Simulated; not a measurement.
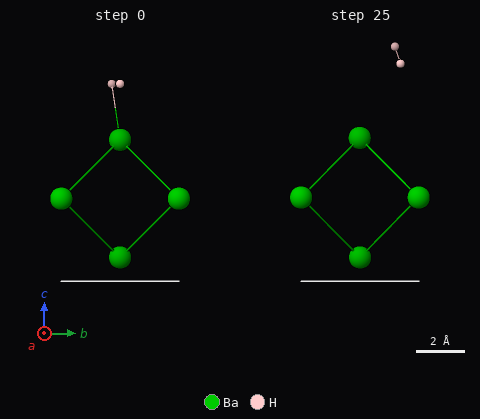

The structure of a slab of composition Ba$_{3}$H$_{2}$ (cut from the Im-3m phase) before (left) and after (right) a constrained relaxation, at one scale.

A ball-and-stick model of the 2 × 1 repeat of the cell, outlined in the plane, without the vacuum, seen along the a axis.

Case: H2 put at a bridge Ba-Ba site. The slab is the (1 0 0) face of Ba with H2 on it. 1 atoms are held fixed.

These are results of DFT PBE+D3(BJ), scalar-relativistic, plane waves, PAW, not measurements. Settings: plane-wave cutoff 420 eV; k-point mesh 6 × 6 × 1; occupations gaussian; smearing width 0.1 eV; no spin polarisation; dipole correction; atoms relaxed in a fixed cell; force threshold 0.03 eV/Å; at most 70 steps.

Summarise the run.

Answer. The energy falls by 0.118 eV per cell of the calculation in 25 geometry steps. Largest force component: 0.21 eV/Å at the start, 0.013 eV/Å at the end. The forces were under the threshold at step 16 (counted from 0), but the run went on from there. The atom that moves furthest is an H atom (2.45 Å at 50° to the normal (+c side)). Largest moves by element: H 2.45 Å, Ba 0.08 Å. The lattice vectors keep their values. Near-neighbour distances that change, for instance: Ba–H 2.969 → 4.711 Å, Ba–Ba 4.258 → 4.290 Å, H–H 0.750 → 0.755 Å. Near contacts open: Ba–H (2.97 → 4.71 Å).

Limits of the set-up: the periodic images lie only 4.9 Å apart, so the values are limited by the cell's size.

Time and hardware: the PBE+D3(BJ) relaxation behind this (5 atoms in its input) needed 11 min of wall time on one thread of Arm Neoverse V2, with a peak memory of 0.65 GiB. Launch command: `dft run input.yaml --threads 1 --pin off --max-ram 2560MiB --backend cpu --events-out ev --progress --plain --runs-dir out`. The host was shared, so the time is rough. The program was a development build.
